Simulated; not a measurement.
## SrLaCuO₄: geometry relaxation (part 1 of 2)

SrLaCuO₄ (I4mm, 7 atoms in the cell), computed with DFT PBEsol+U, scalar-relativistic, plane waves, PAW, Ueff = 4 eV on Cu d, no spin polarisation.

The structure derives from a Materials Project entry.

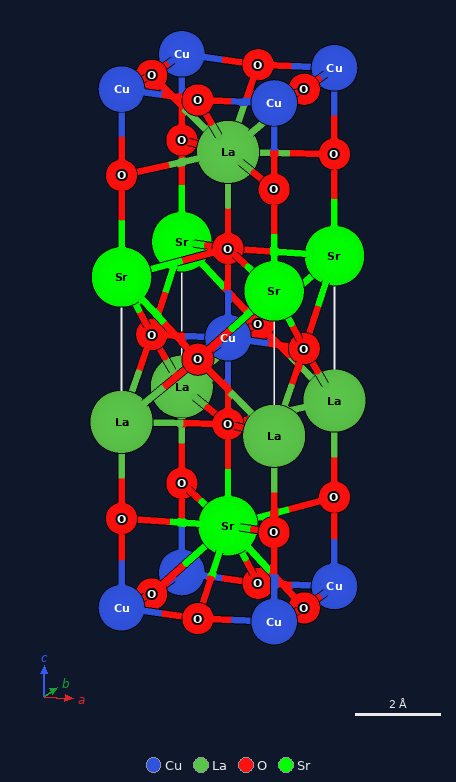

*The starting structure (ball-and-stick view of the cell 2 times as large as that of the calculation, set on its symmetry axes, seen slightly off an axis). An atom can appear more than once, as a periodic image.*

Input
```yaml
crystal:
  lattice:
    - [-1.94134116, 1.94134116, 6.30434391]
    - [1.94134116, -1.94134116, 6.30434391]
    - [1.94134116, 1.94134116, -6.30434391]
  atoms:
    - { symbol: Cu, position: [0.001915, 0.001915, 0.0] }
    - { symbol: La, position: [0.360233, 0.360233, 0.0] }
    - { symbol: O, position: [0.994443, 0.494443, 0.5] }
    - { symbol: O, position: [0.494443, 0.994443, 0.5] }
    - { symbol: O, position: [0.835497, 0.835497, 0.0] }
    - { symbol: O, position: [0.173851, 0.173851, 0.0] }
    - { symbol: Sr, position: [0.639618, 0.639618, 0.0] }
basis:
  ecutwfc: 420
kpoints:
  mp_grid: { grid: [12, 12, 12] }
hamiltonian:
  xc: pbesol
  hubbard: { sites: [{ species: Cu, l: d, u_eff: 4.0 }] }
scf:
  occupations: { method: gaussian, width: 0.05 }
output:
  forces: true
  stress: true
  eigenvalues: true
relax:
  adjacent_minimum: "off"
  f_tol: 0.005
  max_steps: 80
  cell: { stress_tol: 0.05 }
```

Run on 8 threads of Arm Neoverse N1, 24 GiB of memory available, shared host.

Launched with:
```bash
dft run input.yaml --threads 8 --pin off --max-ram 14336MiB --backend cpu --events-out ev --progress --plain --runs-dir out
```

Output
```
basis.fft_grid_basis auto: the FFT boxes are laid along the combinations [[1, 0, 1], [0, 1, 1], [0, 0, 1]] of the cell's own vectors, 3.883, 3.883 and 6.876 Å long. The dense box has 27×27×48 points. Along the cell's own vectors, as sized, it would have 48×48×48, 3.16 times as many. Of the 8 symmetry operations that the crystal satisfies within crystal.symmetry.tolerance (time reversal apart; of a slab, those that keep its plane) the dense box along the cell's own vectors carries 8, and the one as laid loses 6 of those. basis.fft_grid_basis: typed keeps the cell's own vectors: state it where this run's energies or levels are differenced outside the engine with another run's, or held beside a run that keeps those vectors.
Cu: projections on atomic orbitals take those of the free atom [Ne] 3s2 3p6 3d10 4s1, of charge +0.00 (hamiltonian.pseudopotentials.projection_atoms); the dataset's partial waves leave at most 2.0e-6 of an orbital's norm unspanned inside its sphere
La: projections on atomic orbitals take those of the free atom [Kr 4d10] 4f0 5s2 5p6 5d1 6s2, of charge +0.00 (hamiltonian.pseudopotentials.projection_atoms); the dataset's partial waves leave at most 1.9e-5 of an orbital's norm unspanned inside its sphere
O: projections on atomic orbitals take those of the free atom [He] 2s2 2p4, of charge +0.00 (hamiltonian.pseudopotentials.projection_atoms); the dataset's partial waves leave at most 1.9e-8 of an orbital's norm unspanned inside its sphere
Sr: projections on atomic orbitals take those of the free atom [Ar 3d10] 4s2 4p6 5s2, of charge +0.00 (hamiltonian.pseudopotentials.projection_atoms); the dataset's partial waves leave at most 2.8e-6 of an orbital's norm unspanned inside its sphere
Engine: dft, aarch64-unknown-linux-gnu
Pseudopotentials: kind: paw
Pseudopotential: Cu, paw, valence charge 19, recommended cutoff 420 eV (normal), Cu.paw
Pseudopotential: La, paw, valence charge 11, recommended cutoff 420 eV (normal), La.paw
Pseudopotential: O, paw, valence charge 6, recommended cutoff 420 eV (normal), O.paw
Pseudopotential: Sr, paw, valence charge 10, recommended cutoff 420 eV (normal), Sr.paw
Functional definition: PBEsol
  exchange = pbesol_x
  correlation = pbesol_c
Crystal: 7 atoms, lattice volume = 95.039 Å³
Basis set: ecut = 420 eV, 1905 PW (Γ), FFT grids on a1+a3, a2+a3, a3, exchange–correlation on 54×54×96 points (8 copies of the dense FFT grid, shifted against one another)
Bands: 39, of which v1, the nominal top of the filled ones, is band 32 counted from 1 (31 counted from 0)
Symmetry: 8 space group operations
Space group: I4mm (ITA 107), of the structure as read, at distance tolerance 4.6e-5 Å
k-points: 163 of 1728 (time reversal used)
Non-local potential: Cu, projectors of the file, l = 0: 3, l = 1: 2, l = 2: 3, l = 3: 1
Non-local potential: La, projectors of the file, l = 0: 3, l = 1: 2, l = 2: 2, l = 3: 3
Non-local potential: O, projectors of the file, l = 0: 2, l = 1: 2, l = 2: 1
Non-local potential: Sr, projectors of the file, l = 0: 3, l = 1: 2, l = 2: 2
PAW form: soft (Blöchl's): semilocal exchange-correlation on the pseudo side does not see the compensation charge
PAW frozen core: Cu, regenerated for the run's functional, and the local potential with it (the file was generated under x = pbe(κ = 0.804, μ = 0.2195149727645171), c = pbe(β = 0.06672455060314922))
PAW frozen core: La, regenerated for the run's functional, and the local potential with it (the file was generated under x = pbe(κ = 0.804, μ = 0.2195149727645171), c = pbe(β = 0.06672455060314922))
PAW frozen core: O, regenerated for the run's functional, and the local potential with it (the file was generated under x = pbe(κ = 0.804, μ = 0.2195149727645171), c = pbe(β = 0.06672455060314922))
PAW frozen core: Sr, regenerated for the run's functional, and the local potential with it (the file was generated under x = pbe(κ = 0.804, μ = 0.2195149727645171), c = pbe(β = 0.06672455060314922))
PAW one-centre angular grid: Cu, 590 points (default); XC on 64 Gauss nodes
PAW one-centre angular grid: La, 590 points (default); XC on 64 Gauss nodes
PAW one-centre angular grid: O, 110 points (default); XC on 64 Gauss nodes
PAW one-centre angular grid: Sr, 110 points (default); XC on 64 Gauss nodes
Initial density: superposition of atomic densities (chi_scale 0.1, normalization cell, long waves of neutral atoms under a Hubbard term (reshape's long-wave potential 0.09 eV rms, cloud 2.73 Å wide))
Initial wavefunctions: pseudopotential atomic-orbital guess
Functional: x = pbesol(κ = 0.804, μ = 0.12345679012345678), c = pbesol(β = 0.046)
SCF iter   1: F=—  HF=-18492.620921 eV  |F-HF|=—  |Δ(HF+E_count)|=         —  Δρ=1.16e-1  dr2=1.47e1  ethr=3.10e-3  ⟨swp⟩=7.5  Hψ=27053  notcnv=0  defer=1
preconditioner: auto → Kerker (q_TF=auto, 2.554 Å⁻¹)  [metal: Δε(μ)=0.017 eV  Ē_g=9.706 eV  σ=0.050 eV  W_gap=0.19  n_scr=32 (ndim 8)  ℏωp=27.5 eV  f_vac=0.000  D(μ)=2.11/eV (n_scr^D=12)]
SCF iter   2: F=—  HF=-18491.105196 eV  |F-HF|=—  |Δ(HF+E_count)|=    1.52e0  Δρ=4.68e-2  dr2=1.68e0  ethr=3.10e-3  ⟨swp⟩=3.7  Hψ=14868  notcnv=0  defer=307
SCF iter   3: F=—  HF=-18490.819009 eV  |F-HF|=—  |Δ(HF+E_count)|=   2.86e-1  Δρ=5.40e-2  dr2=3.23e0  ethr=2.63e-3  ⟨swp⟩=2.7  Hψ=13532  notcnv=0  defer=308
SCF iter   4: F=—  HF=-18490.373479 eV  |F-HF|=—  |Δ(HF+E_count)|=   4.46e-1  Δρ=1.86e-2  dr2=3.96e-1  ethr=2.63e-3  ⟨swp⟩=2.1  Hψ=9966  notcnv=0  defer=308
SCF iter   5: F=—  HF=-18490.249741 eV  |F-HF|=—  |Δ(HF+E_count)|=   1.24e-1  Δρ=1.12e-2  dr2=1.09e-1  ethr=6.19e-4  ⟨swp⟩=2.5  Hψ=11287  notcnv=0  defer=315
SCF iter   6: F=—  HF=-18490.267675 eV  |F-HF|=—  |Δ(HF+E_count)|=   1.79e-2  Δρ=1.17e-2  dr2=1.04e-1  ethr=1.71e-4  ⟨swp⟩=2.7  Hψ=9526  notcnv=0  defer=315
SCF iter   7: F=—  HF=-18490.249380 eV  |F-HF|=—  |Δ(HF+E_count)|=   1.83e-2  Δρ=2.36e-3  dr2=6.78e-3  ethr=1.62e-4  ⟨swp⟩=2.5  Hψ=10283  notcnv=0  defer=316
SCF iter   8: F=—  HF=-18490.250454 eV  |F-HF|=—  |Δ(HF+E_count)|=   1.07e-3  Δρ=1.46e-3  dr2=3.11e-3  ethr=1.06e-5  ⟨swp⟩=2.1  Hψ=9716  notcnv=0  defer=317
SCF iter   9: F=—  HF=-18490.250432 eV  |F-HF|=—  |Δ(HF+E_count)|=   2.19e-5  Δρ=1.39e-3  dr2=1.74e-3  ethr=4.86e-6  ⟨swp⟩=2.0  Hψ=8614  notcnv=0  defer=317
SCF iter  10: F=—  HF=-18490.250053 eV  |F-HF|=—  |Δ(HF+E_count)|=   3.79e-4  Δρ=4.21e-4  dr2=3.53e-4  ethr=2.72e-6  ⟨swp⟩=2.0  Hψ=9902  notcnv=0  defer=317
SCF iter  11: F=—  HF=-18490.250032 eV  |F-HF|=—  |Δ(HF+E_count)|=   2.09e-5  Δρ=2.13e-4  dr2=8.39e-5  ethr=5.52e-7  ⟨swp⟩=2.5  Hψ=7928  notcnv=0  defer=317
SCF iter  12: F=—  HF=-18490.250023 eV  |F-HF|=—  |Δ(HF+E_count)|=   9.22e-6  Δρ=8.74e-5  dr2=8.23e-6  ethr=1.31e-7  ⟨swp⟩=2.0  Hψ=8739  notcnv=0  defer=323
SCF iter  13: F=—  HF=-18490.250023 eV  |F-HF|=—  |Δ(HF+E_count)|=   5.92e-7  Δρ=3.23e-5  dr2=7.36e-7  ethr=1.29e-8  ⟨swp⟩=2.0  Hψ=11196  notcnv=0  defer=323
SCF iter  14: F=—  HF=-18490.250023 eV  |F-HF|=—  |Δ(HF+E_count)|=   2.55e-7  Δρ=2.67e-5  dr2=6.06e-7  ethr=1.15e-9  ⟨swp⟩=2.0  Hψ=11273  notcnv=0  defer=323
SCF iter  15: F=—  HF=-18490.250023 eV  |F-HF|=—  |Δ(HF+E_count)|=   4.35e-8  Δρ=1.84e-5  dr2=2.18e-7  ethr=9.48e-10  ⟨swp⟩=2.0  Hψ=8625  notcnv=0  defer=323
SCF iter  16: F=-18490.250023 eV  HF=-18490.250023 eV  |F-HF|=2.47e-8  |Δ(HF+E_count)|=   3.81e-9  Δρ=7.50e-6  dr2=4.01e-8  ethr=1.56e-10  ⟨swp⟩=12.2  Hψ=31963  notcnv=0
SCF 1 converged in 16 iterations: F = -18490.250023 eV  dr2 = 4.01e-8
  greatest PAW one-centre occupation: 1.000 electrons in one spin orbital (limit 2), on the Cu atom at site 0 (counted from 0), in its partial waves of l = 0
relax step   1: F+E_penalty+E_count = -18490.25002278 eV  Δ(F+E_penalty+E_count) = +0.000e0 eV  max|allowed force component| = 2.033e-1 eV/Å  Δτ_max = 0.0000 Å  P = -6.451 GPa  Ω = 95.039 Å³  (16 SCF iters, dr2 threshold 1.00e-7 eV, accepted)
Crystal: 7 atoms, lattice volume = 89.389 Å³
Basis set: ecut = 420 eV, 1745 PW (Γ), FFT grids on a1+a3, a2+a3, a3, exchange–correlation on 54×54×96 points (8 copies of the dense FFT grid, shifted against one another)
Initial density: handed on by an earlier stage of this run
Initial wavefunctions: those handed on with the density
iter 1 solved again at ethr=4.79e-4 eV; its pass at ethr=3.10e-3 eV (dr2=3.06e-1 eV) is discarded
SCF iter   1: F=—  HF=-18490.289889 eV  |F-HF|=—  |Δ(HF+E_count)|=         —  Δρ=1.67e-2  dr2=3.12e-1  ethr=4.79e-4  ⟨swp⟩=1.9  Hψ=34505  notcnv=0
preconditioner: auto → LDOS  [metal: Δε(μ)=0.015 eV  Ē_g=11.702 eV  σ=0.050 eV  W_gap=0.17  n_scr=32 (ndim 8)  ℏωp=28.3 eV  f_vac=0.010  D(μ)=2.32/eV (n_scr^D=12)  β→1.0]
SCF iter   2: F=—  HF=-18490.255925 eV  |F-HF|=—  |Δ(HF+E_count)|=   3.40e-2  Δρ=1.92e-2  dr2=1.89e-1  ethr=4.79e-4  ⟨swp⟩=3.5  Hψ=12290  notcnv=0  defer=10
SCF iter   3: F=—  HF=-18490.228443 eV  |F-HF|=—  |Δ(HF+E_count)|=   2.75e-2  Δρ=7.48e-3  dr2=3.31e-2  ethr=2.95e-4  ⟨swp⟩=2.7  Hψ=13740  notcnv=0  defer=370
SCF iter   4: F=—  HF=-18490.223262 eV  |F-HF|=—  |Δ(HF+E_count)|=   5.18e-3  Δρ=2.90e-3  dr2=6.12e-3  ethr=5.17e-5  ⟨swp⟩=2.1  Hψ=9367  notcnv=0  defer=370
SCF iter   5: F=—  HF=-18490.223363 eV  |F-HF|=—  |Δ(HF+E_count)|=   1.01e-4  Δρ=1.94e-3  dr2=2.89e-3  ethr=9.56e-6  ⟨swp⟩=2.5  Hψ=10224  notcnv=0  defer=370
SCF iter   6: F=—  HF=-18490.222949 eV  |F-HF|=—  |Δ(HF+E_count)|=   4.14e-4  Δρ=6.28e-4  dr2=2.61e-4  ethr=4.51e-6  ⟨swp⟩=2.2  Hψ=8622  notcnv=0  defer=370
SCF iter   7: F=—  HF=-18490.222946 eV  |F-HF|=—  |Δ(HF+E_count)|=   3.03e-6  Δρ=4.37e-4  dr2=9.37e-5  ethr=4.07e-7  ⟨swp⟩=2.1  Hψ=8209  notcnv=0  defer=370
SCF iter   8: F=—  HF=-18490.222932 eV  |F-HF|=—  |Δ(HF+E_count)|=   1.44e-5  Δρ=1.25e-4  dr2=6.69e-6  ethr=1.46e-7  ⟨swp⟩=2.0  Hψ=8560  notcnv=0  defer=370
SCF iter   9: F=—  HF=-18490.222931 eV  |F-HF|=—  |Δ(HF+E_count)|=   1.95e-7  Δρ=7.96e-5  dr2=2.98e-6  ethr=1.05e-8  ⟨swp⟩=2.0  Hψ=10591  notcnv=0  defer=370
SCF iter  10: F=-18490.222931 eV  HF=-18490.222931 eV  |F-HF|=2.03e-7  |Δ(HF+E_count)|=   4.76e-7  Δρ=3.52e-5  dr2=4.49e-7  ethr=1.09e-9  ⟨swp⟩=9.3  Hψ=32395  notcnv=0
SCF 2 converged in 10 iterations: F = -18490.222931 eV  dr2 = 4.49e-7
[... from here on the iterations of each SCF are left out, up to the last one ...]
relax step   2: F+E_penalty+E_count = -18490.22293078 eV  Δ(F+E_penalty+E_count) = +2.709e-2 eV  max|allowed force component| = 1.563e0 eV/Å  Δτ_max = 0.0708 Å  P = +3.334 GPa  Ω = 89.389 Å³  energy of the carried Pulay correction = +2.063e-2 eV  (10 SCF iters, dr2 threshold 7.00e-7 eV, rejected (line search))
Crystal: 7 atoms, lattice volume = 90.968 Å³
Basis set: ecut = 420 eV, 1793 PW (Γ), FFT grids on a1+a3, a2+a3, a3, exchange–correlation on 54×54×96 points (8 copies of the dense FFT grid, shifted against one another)
preconditioner: auto → Kerker (q_TF=auto, 2.573 Å⁻¹)  [metal: Δε(μ)=0.029 eV  Ē_g=11.592 eV  σ=0.050 eV  W_gap=0.29  n_scr=32 (ndim 8)  ℏωp=28.1 eV  f_vac=0.009  D(μ)=1.76/eV (n_scr^D=10)]
SCF 3 converged in 19 iterations: F = -18490.355382 eV  dr2 = 4.10e-11
relax step   3: F+E_penalty+E_count = -18490.35538228 eV  Δ(F+E_penalty+E_count) = -1.054e-1 eV  max|allowed force component| = 1.215e-1 eV/Å  Δτ_max = 0.0050 Å  P = -0.506 GPa  Ω = 90.968 Å³  energy of the carried Pulay correction = +1.474e-2 eV  (19 SCF iters, accepted)
Crystal: 7 atoms, lattice volume = 90.633 Å³
preconditioner: auto → LDOS  [metal: Δε(μ)=0.011 eV  Ē_g=11.604 eV  σ=0.050 eV  W_gap=0.13  n_scr=32 (ndim 8)  ℏωp=28.1 eV  f_vac=0.010  D(μ)=2.12/eV (n_scr^D=12)  β→1.0]
SCF 4 converged in 7 iterations: F = -18490.358778 eV  dr2 = 6.30e-7
relax step   4: F+E_penalty+E_count = -18490.35877829 eV  Δ(F+E_penalty+E_count) = -3.396e-3 eV  max|allowed force component| = 3.075e-2 eV/Å  Δτ_max = 0.0087 Å  P = +0.026 GPa  Ω = 90.633 Å³  energy of the carried Pulay correction = +1.598e-2 eV  (7 SCF iters, dr2 threshold 7.00e-7 eV, accepted)
Crystal: 7 atoms, lattice volume = 90.580 Å³
preconditioner: auto → Kerker (q_TF=auto, 2.575 Å⁻¹)  [metal: Δε(μ)=0.005 eV  Ē_g=11.599 eV  σ=0.050 eV  W_gap=0.06  n_scr=32 (ndim 8)  ℏωp=28.1 eV  f_vac=0.010  D(μ)=2.04/eV (n_scr^D=10)]
SCF 5 converged in 6 iterations: F = -18490.359449 eV  dr2 = 3.15e-7
relax step   5: F+E_penalty+E_count = -18490.35944915 eV  Δ(F+E_penalty+E_count) = -6.709e-4 eV  max|allowed force component| = 1.503e-2 eV/Å  Δτ_max = 0.0020 Å  P = +0.063 GPa  Ω = 90.580 Å³  energy of the carried Pulay correction = +1.618e-2 eV  (6 SCF iters, dr2 threshold 3.82e-7 eV, accepted)
Crystal: 7 atoms, lattice volume = 90.601 Å³
preconditioner: auto → Kerker (q_TF=auto, 2.575 Å⁻¹)  [metal: Δε(μ)=0.016 eV  Ē_g=11.594 eV  σ=0.050 eV  W_gap=0.17  n_scr=32 (ndim 8)  ℏωp=28.1 eV  f_vac=0.010  D(μ)=1.99/eV (n_scr^D=10)]
SCF 6 converged in 7 iterations: F = -18490.359594 eV  dr2 = 1.60e-7
relax step   6: F+E_penalty+E_count = -18490.35959420 eV  Δ(F+E_penalty+E_count) = -1.450e-4 eV  max|allowed force component| = 9.591e-3 eV/Å  Δτ_max = 0.0018 Å  P = -0.011 GPa  Ω = 90.601 Å³  energy of the carried Pulay correction = +1.610e-2 eV  (7 SCF iters, dr2 threshold 2.00e-7 eV, accepted)
Crystal: 7 atoms, lattice volume = 90.598 Å³
preconditioner: auto → Kerker (q_TF=auto, 2.575 Å⁻¹)  [metal: Δε(μ)=0.016 eV  Ē_g=11.593 eV  σ=0.050 eV  W_gap=0.17  n_scr=32 (ndim 8)  ℏωp=28.1 eV  f_vac=0.010  D(μ)=1.99/eV (n_scr^D=10)]
SCF 7 converged in 9 iterations: F = -18490.359628 eV  dr2 = 1.66e-9
relax step   7: F+E_penalty+E_count = -18490.35962806 eV  Δ(F+E_penalty+E_count) = -3.386e-5 eV  max|allowed force component| = 5.077e-3 eV/Å  Δτ_max = 0.0009 Å  P = -0.004 GPa  Ω = 90.598 Å³  energy of the carried Pulay correction = +1.611e-2 eV  (9 SCF iters, dr2 threshold 5.75e-9 eV, accepted)
preconditioner: auto → Kerker (q_TF=auto, 2.575 Å⁻¹)  [metal: Δε(μ)=0.016 eV  Ē_g=11.595 eV  σ=0.050 eV  W_gap=0.18  n_scr=32 (ndim 8)  ℏωp=28.1 eV  f_vac=0.010  D(μ)=1.99/eV (n_scr^D=10)]
SCF 8 converged in 7 iterations: F = -18490.359622 eV  dr2 = 1.20e-9
relax step   8: F+E_penalty+E_count = -18490.35962214 eV  Δ(F+E_penalty+E_count) = +5.922e-6 eV  max|allowed force component| = 1.251e-3 eV/Å  Δτ_max = 0.0006 Å  P = -0.003 GPa  Ω = 90.601 Å³  energy of the carried Pulay correction = +1.610e-2 eV  (7 SCF iters, dr2 threshold 1.61e-9 eV, accepted)
Initial wavefunctions: pseudopotential atomic-orbital guess (no wavefunctions were taken with the density)
preconditioner: auto → Kerker (q_TF=auto, 2.575 Å⁻¹)  [metal: Δε(μ)=0.016 eV  Ē_g=11.595 eV  σ=0.050 eV  W_gap=0.17  n_scr=32 (ndim 8)  ℏωp=28.1 eV  f_vac=0.010  D(μ)=1.99/eV (n_scr^D=10)]
SCF 9 converged in 10 iterations: F = -18490.347095 eV  dr2 = 3.56e-11
relax step   9: F+E_penalty+E_count = -18490.34709499 eV  Δ(F+E_penalty+E_count) = +1.253e-2 eV  max|allowed force component| = 1.081e-3 eV/Å  Δτ_max = 0.0000 Å  P = -0.247 GPa  Ω = 90.601 Å³  stress off target by 2.55e-1 GPa  SCF on the basis re-selected at this cell (its energy is not comparable with the rows above)  (10 SCF iters)
basis re-selected at this cell: Δ(F+E_penalty+E_count) = +1.253e-2 eV, ΔP = -0.245 GPa vs the last step (what re-selecting the basis moved, of the pressure what is left beyond the Pulay correction that the steps carried, after the strain that the cell walked since its last selection, with what the two solves' SCF thresholds leave and, on support functions, any second-order correction that the steps lacked; it is no measure of the basis error at this ecutwfc). This SCF's stress stands 2.55e-1 GPa from its target on what of the cell is left free (relax.cell.stress_tol is 5.00e-2 GPa) and its largest allowed force component is 1.08e-3 eV/Å (relax.f_tol is 5.00e-3 eV/Å): not within both, so this SCF does not close the relaxation
Crystal: 7 atoms, lattice volume = 90.445 Å³
preconditioner: auto → Kerker (q_TF=auto, 2.575 Å⁻¹)  [metal: Δε(μ)=0.015 eV  Ē_g=11.601 eV  σ=0.050 eV  W_gap=0.16  n_scr=32 (ndim 8)  ℏωp=28.2 eV  f_vac=0.009  D(μ)=1.96/eV (n_scr^D=10)]
SCF 10 converged in 8 iterations: F = -18490.347783 eV  dr2 = 1.02e-7
relax step  10: F+E_penalty+E_count = -18490.34778321 eV  Δ(F+E_penalty+E_count) = -6.882e-4 eV  max|allowed force component| = 8.903e-3 eV/Å  Δτ_max = 0.0014 Å  P = -0.001 GPa  Ω = 90.445 Å³  energy of the carried Pulay correction = +5.745e-4 eV  (8 SCF iters, dr2 threshold 1.63e-7 eV, accepted)
Crystal: 7 atoms, lattice volume = 90.446 Å³
preconditioner: auto → Kerker (q_TF=auto, 2.575 Å⁻¹)  [metal: Δε(μ)=0.016 eV  Ē_g=11.605 eV  σ=0.050 eV  W_gap=0.17  n_scr=32 (ndim 8)  ℏωp=28.2 eV  f_vac=0.010  D(μ)=1.98/eV (n_scr^D=10)]
SCF 11 converged in 9 iterations: F = -18490.347790 eV  dr2 = 3.93e-10
relax step  11: F+E_penalty+E_count = -18490.34778974 eV  Δ(F+E_penalty+E_count) = -6.529e-6 eV  max|allowed force component| = 2.190e-3 eV/Å  Δτ_max = 0.0009 Å  P = +0.002 GPa  Ω = 90.446 Å³  energy of the carried Pulay correction = +5.734e-4 eV  (9 SCF iters, dr2 threshold 4.95e-9 eV, accepted)
iter 1 solved again at ethr=4.65e-7 eV; its pass at ethr=3.10e-3 eV (dr2=2.97e-4 eV) is discarded
SCF iter   1: F=—  HF=-18490.347216 eV  |F-HF|=—  |Δ(HF+E_count)|=         —  Δρ=1.54e-5  dr2=3.94e-8  ethr=4.65e-7  ⟨swp⟩=3.9  Hψ=46070  notcnv=0
eigensolver tolerance schedule: the retry pair's looser diagonalisation over-reported the residual by 7544.16 of it (diagonalisation noise at an unbounded share of the residual, at the tolerance the schedule requests for it); recorded, not acted on — ethr = c·dr2/N_el stays at c = 1.0e-1
preconditioner: auto → Kerker (q_TF=auto, 2.575 Å⁻¹)  [metal: Δε(μ)=0.015 eV  Ē_g=11.604 eV  σ=0.050 eV  W_gap=0.17  n_scr=32 (ndim 8)  ℏωp=28.2 eV  f_vac=0.010  D(μ)=1.98/eV (n_scr^D=10)]
SCF iter   2: F=—  HF=-18490.347224 eV  |F-HF|=—  |Δ(HF+E_count)|=   7.21e-6  Δρ=8.20e-6  dr2=2.50e-8  ethr=6.16e-11  ⟨swp⟩=4.0  Hψ=18586  notcnv=0
SCF iter   3: F=—  HF=-18490.347224 eV  |F-HF|=—  |Δ(HF+E_count)|=   5.00e-9  Δρ=4.98e-6  dr2=6.16e-9  ethr=3.90e-11  ⟨swp⟩=2.0  Hψ=8957  notcnv=0
SCF iter   4: F=—  HF=-18490.347224 eV  |F-HF|=—  |Δ(HF+E_count)|=   1.75e-9  Δρ=2.28e-6  dr2=1.60e-9  ethr=9.62e-12  ⟨swp⟩=2.0  Hψ=11546  notcnv=0
SCF iter   5: F=—  HF=-18490.347224 eV  |F-HF|=—  |Δ(HF+E_count)|=  2.51e-10  Δρ=7.08e-7  dr2=1.14e-10  ethr=2.50e-12  ⟨swp⟩=2.0  Hψ=8931  notcnv=0
SCF iter   6: F=-18490.347224 eV  HF=-18490.347224 eV  |F-HF|=2.55e-11  |Δ(HF+E_count)|=  6.55e-11  Δρ=2.85e-7  dr2=4.95e-11  ethr=1.00e-12  ⟨swp⟩=4.9  Hψ=25367  notcnv=0
SCF 12 converged in 6 iterations: F = -18490.347224 eV  dr2 = 4.95e-11
relax step  12: F+E_penalty+E_count = -18490.34722353 eV  Δ(F+E_penalty+E_count) = +5.662e-4 eV  max|allowed force component| = 2.183e-3 eV/Å  Δτ_max = 0.0000 Å  P = -0.004 GPa  Ω = 90.446 Å³  stress off target by 5.05e-3 GPa  SCF on the basis re-selected at this cell (its energy is not comparable with the rows above)  (6 SCF iters)
```

The PBEsol+U cell relaxation behind this (7 atoms in its input) took 4.4 min (wall time) on 8 threads of Arm Neoverse N1. The machine was shared, and the program was a development build.
